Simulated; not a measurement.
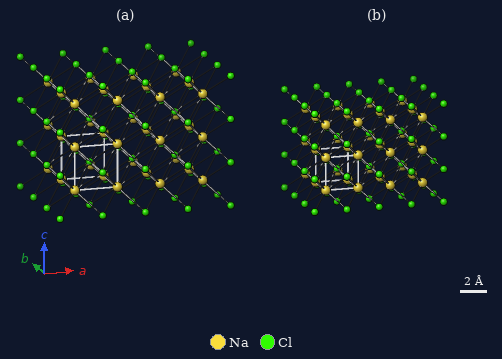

The structure of a crystal of NaCl (set up in Pm-3m) (coarse preliminary run) before (left) and after (right) a relaxation, at one scale.

Style: ball-and-stick. Shown: the cell of the calculation, repeated 3 × 2 × 2 with one cell outlined, slightly off an axis.

Case: input drawn at random.

Computed with an electronic-structure code, DFT PBE, scalar-relativistic, plane waves, PAW.

The input:
```yaml
crystal:
  lattice:
    - [3.50219, 0.0, 0.0]
    - [0.0, 3.50219, 0.0]
    - [0.0, 0.0, 3.50219]
  atoms:
    - { symbol: Na, position: [0.0, 0.0, 0.0] }
    - { symbol: Cl, position: [0.5, 0.5, 0.5] }
basis:
  ecutwfc: 420
kpoints:
  mp_grid: { grid: [4, 4, 4] }
hamiltonian:
  xc: pbe
scf:
  occupations: { method: fermi_dirac, width: "1000 K" }
  max_iter: 90
output:
  forces: true
  stress: true
  eigenvalues: true
relax:
  adjacent_minimum: "off"
  cell: { p_target: 2000 }
  max_steps: 6
```

Command:
```bash
dft run input.yaml --threads 1 --pin off --max-ram 1331MiB --backend cpu --events-out ev --progress --plain --runs-dir out
```

What changed between the two?

The relaxation stopped without meeting its thresholds, so the last structure isn't shown to be converged. It used up its limit of 6 steps. No atom moves by more than 0.005 Å relative to the cell. The volume changes by −56.7 %, with a = b = c 3.502 → 2.649 Å (−24.4 %). Among the contacts that change: Na1–Na1 3.502 → 2.649 Å, Cl2–Cl2 3.502 → 2.649 Å, Na1–Cl2 3.033 → 2.294 Å. The space group stays Pm-3m (No. 221). The energy rises by 5.398 eV per cell of the calculation in 5 geometry steps. With the target pressure of 2000 GPa, the enthalpy E + pV changes by −298.898 eV per cell of the calculation. All forces vanish by symmetry, so only the cell relaxes. Pressure: 0.21 GPa at the start and 153.20 GPa at the end. The run took about 7 core-seconds on a shared host.
